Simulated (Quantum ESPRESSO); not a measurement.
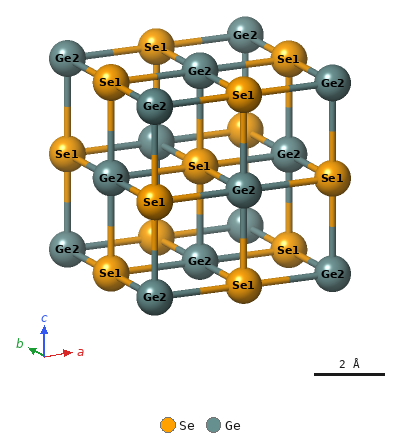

The input geometry (ball-and-stick view of the cell 4 times as large as that of the calculation, set on its symmetry axes, seen at an oblique angle; atoms are numbered from 1 in the order of the input). Near neighbours in the crystal (not all of them lie inside the picture): Se has 6 Ge at 2.86 Å; Ge has 6 Se at 2.86 Å.

**GeSe: single-point calculation**

- system: GeSe (Fm-3m, 2 atoms in the cell)
- method: Kohn-Sham DFT of a periodic cell, PBE, SSSP 1.3 efficiency PBE, no spin polarisation (Quantum ESPRESSO 7.5)

The structure derives from a Materials Project entry. The volume is scaled by 1.06.

## Input file
```
&CONTROL
  calculation = 'scf'
  prefix = 'pwscf'
  outdir = './tmp'
  pseudo_dir = './pseudo'
  tprnfor = .true.
  tstress = .true.
  disk_io = 'nowf'
/
&SYSTEM
  ibrav = 0
  nat = 2
  ntyp = 2
  ecutwfc = 55
  ecutrho = 440
  nbnd = 16
  occupations = 'smearing'
  smearing = 'fd'
  degauss = 0.00367493
/
&ELECTRONS
  conv_thr = 4d-10
  electron_maxstep = 120
  mixing_beta = 0.5
/
ATOMIC_SPECIES
Se    78.9710 Se_pbe_v1.uspp.F.UPF
Ge    72.6300 ge_pbe_v1.4.uspp.F.UPF
CELL_PARAMETERS angstrom
   0.0000000000    2.8635353580    2.8635353580
   2.8635353580    0.0000000000    2.8635353580
   2.8635353580    2.8635353580    0.0000000000
ATOMIC_POSITIONS crystal
Se     0.5000000000    0.5000000000    0.5000000000
Ge     0.0000000000    0.0000000000    0.0000000000
K_POINTS automatic
8 8 8 0 0 0
```

Launched with:
```bash
OMP_NUM_THREADS=1 pw.x -in pw.in > pw.out
```

## Log
```
This program is part of the open-source Quantum ESPRESSO suite
     for quantum simulation of materials; please cite
         "P. Giannozzi et al., J. Phys.:Condens. Matter 21 395502 (2009);
         "P. Giannozzi et al., J. Phys.:Condens. Matter 29 465901 (2017);
         "P. Giannozzi et al., J. Chem. Phys. 152 154105 (2020);
          URL
     in publications or presentations arising from this work. More details at

     Message from routine setup:
     using ibrav=0 with symmetry is DISCOURAGED, use correct ibrav instead

     Subspace diagonalization in iterative solution of the eigenvalue problem:
     a serial algorithm will be used

     G-vector sticks info
     --------------------
     sticks:   dense  smooth     PW     G-vecs:    dense   smooth      PW
     Sum        1789     889    265                49493    17477    2891

     Using Slab Decomposition

     bravais-lattice index     =            0
     lattice parameter (alat)  =       7.6527  a.u.
     unit-cell volume          =     316.9088 (a.u.)^3
     number of atoms/cell      =            2
     number of atomic types    =            2
     number of electrons       =        20.00
     number of Kohn-Sham states=           16
     kinetic-energy cutoff     =      55.0000  Ry
     charge density cutoff     =     440.0000  Ry
     scf convergence threshold =      4.0E-10
     mixing beta               =       0.5000
     number of iterations used =            8  plain     mixing
     Exchange-correlation=  SLA  PW   PBX  PBC
                           (   1   4   3   4   0   0   0)

     celldm(1)=   7.652730  celldm(2)=   0.000000  celldm(3)=   0.000000
     celldm(4)=   0.000000  celldm(5)=   0.000000  celldm(6)=   0.000000

     crystal axes: (cart. coord. in units of alat)
               a(1) = (   0.000000   0.707107   0.707107 )
               a(2) = (   0.707107   0.000000   0.707107 )
               a(3) = (   0.707107   0.707107   0.000000 )

     reciprocal axes: (cart. coord. in units 2 pi/alat)
               b(1) = ( -0.707107  0.707107  0.707107 )
               b(2) = (  0.707107 -0.707107  0.707107 )
               b(3) = (  0.707107  0.707107 -0.707107 )

     PseudoPot. # 1 for Se read from file:
     Se_pbe_v1.uspp.F.UPF
     Pseudo is Ultrasoft + core correction, Zval =  6.0
     Generated by new atomic code, or converted to UPF format
     Using radial grid of  877 points,  6 beta functions with:
                l(1) =   0
                l(2) =   0
                l(3) =   1
                l(4) =   1
                l(5) =   2
                l(6) =   2
     Q(r) pseudized with  8 coefficients,  rinner =    1.300   1.300   1.300
                                                       1.300   1.300

     PseudoPot. # 2 for Ge read from file:
     ge_pbe_v1.4.uspp.F.UPF
     Pseudo is Ultrasoft + core correction, Zval = 14.0
     Generated by new atomic code, or converted to UPF format
     Using radial grid of  873 points,  6 beta functions with:
                l(1) =   0
                l(2) =   0
                l(3) =   1
                l(4) =   1
                l(5) =   2
                l(6) =   2
     Q(r) pseudized with  8 coefficients,  rinner =    1.400   1.400   1.400
                                                       1.400   1.400

     atomic species   valence    mass     pseudopotential
     Se                6.00    78.97100     Se( 1.00)
     Ge               14.00    72.63000     Ge( 1.00)

     48 Sym. Ops., with inversion, found

   Cartesian axes

     site n.     atom                  positions (alat units)
         1        Se     tau(   1) = (   0.7071068   0.7071068   0.7071068  )
         2        Ge     tau(   2) = (   0.0000000   0.0000000   0.0000000  )

     number of k points=    29  Fermi-Dirac smearing, width (Ry)=  0.0037
                       cart. coord. in units 2pi/alat
        k(    1) = (   0.0000000   0.0000000   0.0000000), wk =   0.0039062
        k(    2) = (   0.0883883   0.0883883  -0.0883883), wk =   0.0312500
        k(    3) = (   0.1767767   0.1767767  -0.1767767), wk =   0.0312500
        k(    4) = (   0.2651650   0.2651650  -0.2651650), wk =   0.0312500
        k(    5) = (  -0.3535534  -0.3535534   0.3535534), wk =   0.0156250
        k(    6) = (   0.1767767   0.0000000   0.0000000), wk =   0.0234375
        k(    7) = (   0.2651650   0.0883883  -0.0883883), wk =   0.0937500
        k(    8) = (   0.3535534   0.1767767  -0.1767767), wk =   0.0937500
        k(    9) = (  -0.2651650  -0.4419417   0.4419417), wk =   0.0937500
        k(   10) = (  -0.1767767  -0.3535534   0.3535534), wk =   0.0937500
        k(   11) = (  -0.0883883  -0.2651650   0.2651650), wk =   0.0937500
        k(   12) = (   0.0000000  -0.1767767   0.1767767), wk =   0.0468750
        k(   13) = (   0.3535534   0.0000000   0.0000000), wk =   0.0234375
        k(   14) = (   0.4419417   0.0883883  -0.0883883), wk =   0.0937500
        k(   15) = (  -0.1767767  -0.5303301   0.5303301), wk =   0.0937500
        k(   16) = (  -0.0883883  -0.4419417   0.4419417), wk =   0.0937500
        k(   17) = (   0.0000000  -0.3535534   0.3535534), wk =   0.0468750
        k(   18) = (   0.5303301   0.0000000   0.0000000), wk =   0.0234375
        k(   19) = (  -0.0883883  -0.6187184   0.6187184), wk =   0.0937500
        k(   20) = (   0.0000000  -0.5303301   0.5303301), wk =   0.0468750
        k(   21) = (  -0.7071068   0.0000000   0.0000000), wk =   0.0117188
        k(   22) = (   0.3535534   0.1767767   0.0000000), wk =   0.0937500
        k(   23) = (  -0.2651650  -0.4419417   0.6187184), wk =   0.1875000
        k(   24) = (  -0.1767767  -0.3535534   0.5303301), wk =   0.0937500
        k(   25) = (  -0.1767767  -0.5303301   0.7071068), wk =   0.0937500
        k(   26) = (  -0.0883883  -0.4419417   0.6187184), wk =   0.1875000
        k(   27) = (   0.0000000  -0.3535534   0.5303301), wk =   0.0937500
        k(   28) = (  -0.7071068   0.1767767   0.0000000), wk =   0.0468750
        k(   29) = (  -0.7071068   0.3535534   0.0000000), wk =   0.0234375

     Dense  grid:    49493 G-vectors     FFT dimensions: (  54,  54,  54)

     Smooth grid:    17477 G-vectors     FFT dimensions: (  40,  40,  40)

     Initial potential from superposition of free atoms

     starting charge      19.9991, renormalised to      20.0000
     Starting wfcs are   13 randomized atomic wfcs +    3 random wfcs

     Self-consistent Calculation

     iteration #  1     ecut=    55.00 Ry     beta= 0.50
     Davidson diagonalization with overlap
     ethr =  1.00E-02,  avg # of iterations =  4.6

     Threshold (ethr) on eigenvalues was too large:
     Diagonalizing with lowered threshold

     Davidson diagonalization with overlap
     ethr =  1.76E-04,  avg # of iterations =  2.6

     total energy              =    -257.27440288 Ry
     estimated scf accuracy    <       0.03469167 Ry

     iteration #  2     ecut=    55.00 Ry     beta= 0.50
     Davidson diagonalization with overlap
     ethr =  1.73E-04,  avg # of iterations =  2.0

     total energy              =    -257.28324747 Ry
     estimated scf accuracy    <       0.00449312 Ry

     iteration #  3     ecut=    55.00 Ry     beta= 0.50
     Davidson diagonalization with overlap
     ethr =  2.25E-05,  avg # of iterations =  2.8

     total energy              =    -257.28419076 Ry
     estimated scf accuracy    <       0.00042632 Ry

     iteration #  4     ecut=    55.00 Ry     beta= 0.50
     Davidson diagonalization with overlap
     ethr =  2.13E-06,  avg # of iterations =  4.4

     total energy              =    -257.28422843 Ry
     estimated scf accuracy    <       0.00000384 Ry

     iteration #  5     ecut=    55.00 Ry     beta= 0.50
     Davidson diagonalization with overlap
     ethr =  1.92E-08,  avg # of iterations =  4.7

     total energy              =    -257.28423849 Ry
     estimated scf accuracy    <       0.00000028 Ry

     iteration #  6     ecut=    55.00 Ry     beta= 0.50
     Davidson diagonalization with overlap
     ethr =  1.40E-09,  avg # of iterations =  2.4

     total energy              =    -257.28423857 Ry
     estimated scf accuracy    <          4.6E-09 Ry

     iteration #  7     ecut=    55.00 Ry     beta= 0.50
     Davidson diagonalization with overlap
     ethr =  2.31E-11,  avg # of iterations =  4.6

     total energy              =    -257.28423857 Ry
     estimated scf accuracy    <          2.1E-09 Ry

     iteration #  8     ecut=    55.00 Ry     beta= 0.50
     Davidson diagonalization with overlap
     ethr =  1.06E-11,  avg # of iterations =  1.6

     End of self-consistent calculation

          k = 0.0000 0.0000 0.0000 (  2133 PWs)   bands (ev):

   -17.6464 -17.6464 -17.6450 -17.6450 -17.6450  -6.9301   1.7921   5.3699
     5.3699   5.3699  11.4184  11.4184  11.4184  13.6319  13.6319  13.6319

          k = 0.0884 0.0884-0.0884 (  2163 PWs)   bands (ev):

   -17.6467 -17.6467 -17.6449 -17.6445 -17.6445  -6.7895   1.1906   5.3820
     5.3820   5.7446  10.7037  10.7047  10.7047  13.6226  14.0254  14.0254

          k = 0.1768 0.1768-0.1768 (  2172 PWs)   bands (ev):

   -17.6475 -17.6475 -17.6446 -17.6432 -17.6432  -6.3986  -0.0261   5.4382
     5.4382   6.3716   9.4693   9.5171   9.5171  14.0919  15.1257  15.1257

          k = 0.2652 0.2652-0.2652 (  2184 PWs)   bands (ev):

   -17.6483 -17.6483 -17.6443 -17.6418 -17.6418  -5.8905  -1.1689   5.5477
     5.5477   6.9331   8.3807   8.5924   8.5924  15.3619  16.8426  16.8426

          k =-0.3536-0.3536 0.3536 (  2186 PWs)   bands (ev):

   -17.6486 -17.6486 -17.6442 -17.6412 -17.6412  -5.6163  -1.6736   5.6175
     5.6175   7.5284   7.5763   8.2342   8.2342  16.7394  18.1164  18.8756

          k = 0.1768 0.0000 0.0000 (  2169 PWs)   bands (ev):

   -17.6473 -17.6461 -17.6453 -17.6442 -17.6442  -6.7437   1.1238   5.0454
     5.0454   6.3798   9.3231  11.4810  11.4810  12.7778  14.6392  14.6393

          k = 0.2652 0.0884-0.0884 (  2176 PWs)   bands (ev):

   -17.6482 -17.6463 -17.6452 -17.6433 -17.6430  -6.4388   0.3043   4.8412
     4.9391   6.5970   8.5864  10.9368  10.9551  12.7226  15.5907  15.7990

          k = 0.3536 0.1768-0.1768 (  2162 PWs)   bands (ev):

   -17.6490 -17.6471 -17.6446 -17.6424 -17.6416  -5.9662  -0.7593   4.8564
     4.9094   6.1141   8.7944   9.9044  10.1110  13.5973  16.9372  17.4939

          k =-0.2652-0.4419 0.4419 (  2182 PWs)   bands (ev):

   -17.6492 -17.6479 -17.6440 -17.6418 -17.6411  -5.5859  -1.4721   4.5697
     5.1116   6.1609   8.7331   9.0168   9.9138  15.2499  17.5800  18.8983

          k =-0.1768-0.3536 0.3536 (  2193 PWs)   bands (ev):

   -17.6487 -17.6482 -17.6439 -17.6417 -17.6416  -5.6757  -1.3322   4.2523
     5.5209   6.7175   8.2347   8.4970  10.4766  15.4515  16.7269  17.6624

          k =-0.0884-0.2652 0.2652 (  2175 PWs)   bands (ev):

   -17.6479 -17.6477 -17.6443 -17.6430 -17.6422  -6.1307  -0.4777   4.2657
     5.8013   7.0768   8.2271   8.5979  11.1688  14.1406  15.0951  17.3655

          k = 0.0000-0.1768 0.1768 (  2183 PWs)   bands (ev):

   -17.6473 -17.6468 -17.6448 -17.6442 -17.6434  -6.5657   0.5267   4.6914
     5.7047   6.4695   9.3456   9.4558  11.4805  13.5817  14.1724  15.5038

          k = 0.3536 0.0000 0.0000 (  2181 PWs)   bands (ev):

   -17.6497 -17.6460 -17.6453 -17.6423 -17.6423  -6.2404   0.2511   4.3889
     4.3889   5.3947   9.6431  11.6167  11.8844  11.8844  16.7775  17.0650

          k = 0.4419 0.0884-0.0884 (  2181 PWs)   bands (ev):

   -17.6508 -17.6459 -17.6454 -17.6415 -17.6412  -5.8679  -0.2879   3.9267
     4.2117   4.5914  10.6776  11.3991  11.5084  12.0401  18.0729  18.2564

          k =-0.1768-0.5303 0.5303 (  2182 PWs)   bands (ev):

   -17.6510 -17.6462 -17.6448 -17.6414 -17.6406  -5.5012  -0.9243   3.1433
     4.3527   4.8959  10.4752  10.5443  11.8708  12.9853  18.0033  19.2903

          k =-0.0884-0.4419 0.4419 (  2188 PWs)   bands (ev):

   -17.6502 -17.6470 -17.6434 -17.6421 -17.6411  -5.4310  -1.1632   2.8530
     4.7999   5.5440   9.5654   9.6813  12.3167  14.8901  16.1755  17.2382

          k = 0.0000-0.3536 0.3536 (  2181 PWs)   bands (ev):

   -17.6488 -17.6476 -17.6435 -17.6422 -17.6422  -5.7311  -0.9163   3.2336
     5.4354   6.4578   8.7381   8.7681  12.1765  14.9101  15.7904  17.2285

          k = 0.5303 0.0000 0.0000 (  2185 PWs)   bands (ev):

   -17.6526 -17.6467 -17.6444 -17.6404 -17.6404  -5.6380  -0.0435   2.9003
     3.8497   3.8497  10.8546  12.3697  12.4970  12.4970  17.7043  18.8624

          k =-0.0884-0.6187 0.6187 (  2181 PWs)   bands (ev):

   -17.6530 -17.6464 -17.6446 -17.6402 -17.6399  -5.3986  -0.2121   2.0591
     3.8311   4.0074  11.0737  12.0756  12.3043  13.3839  18.9910  19.1474

          k = 0.0000-0.5303 0.5303 (  2201 PWs)   bands (ev):

   -17.6519 -17.6456 -17.6450 -17.6410 -17.6403  -5.3079  -0.7002   2.0260
     4.1629   4.6229  10.9003  10.9683  12.8220  13.3843  17.4753  18.4537

          k =-0.7071 0.0000 0.0000 (  2200 PWs)   bands (ev):

   -17.6539 -17.6470 -17.6441 -17.6396 -17.6396  -5.3502   0.2140   1.5826
     3.6504   3.6504  10.5951  12.8196  12.8196  14.0117  18.2679  20.1656

          k = 0.3536 0.1768 0.0000 (  2170 PWs)   bands (ev):

   -17.6492 -17.6464 -17.6451 -17.6424 -17.6420  -6.0933  -0.2694   3.9919
     5.0698   5.9557   9.1800   9.9403  11.7201  12.8901  16.3967  17.3511

          k =-0.2652-0.4419 0.6187 (  2185 PWs)   bands (ev):

   -17.6498 -17.6469 -17.6443 -17.6420 -17.6412  -5.6649  -0.9420   3.5613
     4.3978   6.2207   8.7132  10.2605  11.7147  13.7073  17.4199  17.8010

          k =-0.1768-0.3536 0.5303 (  2204 PWs)   bands (ev):

   -17.6500 -17.6472 -17.6435 -17.6423 -17.6408  -5.4477  -1.2668   3.5376
     3.9730   6.4856   8.2763  10.7489  11.4156  15.1348  15.5952  19.3474

          k =-0.1768-0.5303 0.7071 (  2183 PWs)   bands (ev):

   -17.6517 -17.6457 -17.6454 -17.6410 -17.6404  -5.5514  -0.5012   3.0125
     3.4285   5.0446  10.4408  11.6127  12.1010  12.8879  18.1280  18.6895

          k =-0.0884-0.4419 0.6187 (  2194 PWs)   bands (ev):

   -17.6514 -17.6460 -17.6445 -17.6419 -17.6400  -5.3321  -0.7720   2.4484
     3.2050   5.8372   9.3555  12.0378  12.8299  13.4551  16.1828  19.9626

          k = 0.0000-0.3536 0.5303 (  2192 PWs)   bands (ev):

   -17.6506 -17.6467 -17.6433 -17.6429 -17.6405  -5.3852  -0.9470   2.6383
     3.5713   6.4769   8.5043  11.4260  12.6803  14.7157  15.1799  18.6980

          k =-0.7071 0.1768 0.0000 (  2196 PWs)   bands (ev):

   -17.6528 -17.6459 -17.6449 -17.6407 -17.6396  -5.3066  -0.2772   1.8050
     3.2219   4.8252  10.8758  11.4402  13.1321  13.6881  17.6593  19.1919

          k =-0.7071 0.3536 0.0000 (  2180 PWs)   bands (ev):

   -17.6514 -17.6461 -17.6433 -17.6433 -17.6396  -5.2605  -0.6492   2.4223
     2.4223   6.5961   8.6264  12.8726  12.8726  14.6179  14.6179  19.7562

     the Fermi energy is     7.5524 ev

!    total energy              =    -257.28423858 Ry
     estimated scf accuracy    <          5.9E-11 Ry
     smearing contrib. (-TS)   =      -0.00007670 Ry
     internal energy E=F+TS    =    -257.28416187 Ry

     The total energy is F=E-TS. E is the sum of the following terms:
     one-electron contribution =    -139.71345313 Ry
     hartree contribution      =      85.49498326 Ry
     xc contribution           =     -87.86567680 Ry
     ewald contribution        =    -115.20001521 Ry

     convergence has been achieved in   8 iterations

     Forces acting on atoms (cartesian axes, Ry/au):

     atom    1 type  1   force =     0.00000000   -0.00000000   -0.00000000
     atom    2 type  2   force =     0.00000000   -0.00000000    0.00000000

     Total force =     0.000000     Total SCF correction =     0.000000

     Computing stress (Cartesian axis) and pressure

          total   stress  (Ry/bohr**3)                   (kbar)     P=      -18.27
  -0.00012421   0.00000000   0.00000000          -18.27        0.00        0.00
   0.00000000  -0.00012421   0.00000000            0.00      -18.27        0.00
   0.00000000   0.00000000  -0.00012421            0.00        0.00      -18.27

=------------------------------------------------------------------------------=
   JOB DONE.
=------------------------------------------------------------------------------=
```

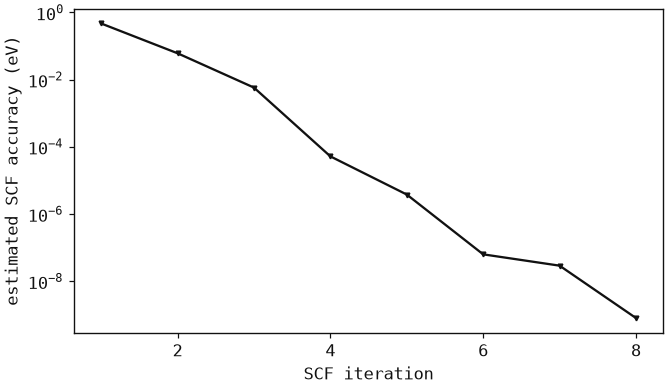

Convergence of the self-consistent field: estimated SCF accuracy against the iteration. The field takes 8 iterations in all.

## Key numbers

```json
{"quantity": "outcome", "value": "converged"}
{"quantity": "space group (tolerance 0.01 Å)", "value": "Fm-3m (225)"}
{"quantity": "electrons treated", "value": "20"}
{"quantity": "free energy", "value": "−3500.5304 eV"}
{"quantity": "Fermi energy", "value": "7.552 eV"}
{"quantity": "gap on the k-point mesh", "value": "0.05 eV"}
{"quantity": "pressure", "value": "−1.83 GPa"}
{"quantity": "largest force (length of the vector)", "value": "under 0.001 eV/Å"}
{"quantity": "hardware", "value": "1 thread of Intel Xeon (Sapphire Rapids), 16 GiB of memory available, shared host"}
{"quantity": "wall time", "value": "24 s"}
{"quantity": "peak memory", "value": "0.24 GiB"}
```
